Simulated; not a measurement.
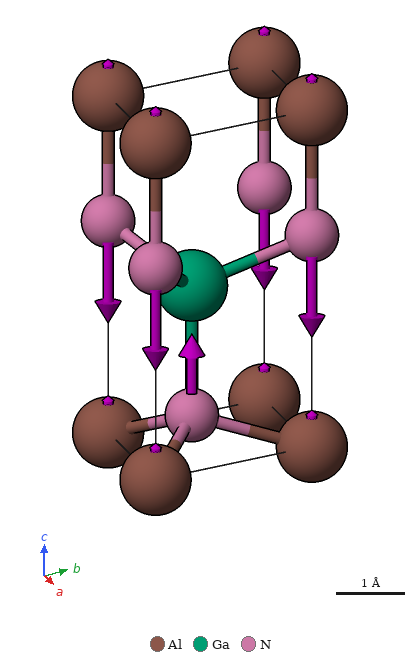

Phonons of a crystal of AlGaN2, space group P3m1 (No. 156), at the zone centre. The optical levels lie at 191 (×2), 424, 572 (×2), 605, 646 (×2), 720 cm⁻¹. One mode is drawn. The purple arrows are the displacements of the atoms (eigenvector over the root of the mass), of arbitrary overall length and sign. Style: ball-and-stick. Shown: the cell of the calculation, slightly off an axis.

Theory: DFT r2SCAN, scalar-relativistic, plane waves, PAW. Settings: plane-wave cutoff 500 eV; k-point mesh 12 × 12 × 6; occupations gaussian; smearing width 0.05 eV; no spin polarisation.

Frequencies are those without the non-analytic (LO–TO) term.

**Which of these frequencies is the drawn mode's?**

The level at 720 cm⁻¹. This is the A₁ mode, the highest optical level, infrared- and Raman-active by symmetry. The Ga atoms hardly move; the N (1a) sublattice moves against the N (1c) and Al sublattices, along c; it stretches short Al–N bonds (1.89 Å); the kinetic energy is shared as N 98 %, Al 2 %.

Time and hardware: the r2SCAN phonon run behind this took 2.9 min on 2 threads of Arm Neoverse V1, with a peak memory of 0.87 GiB. The command was `dft run input.yaml --threads 2 --pin off --max-ram 5120MiB --backend cpu --events-out ev --progress --plain --runs-dir out`. The host was shared with other jobs. The program was a development build.
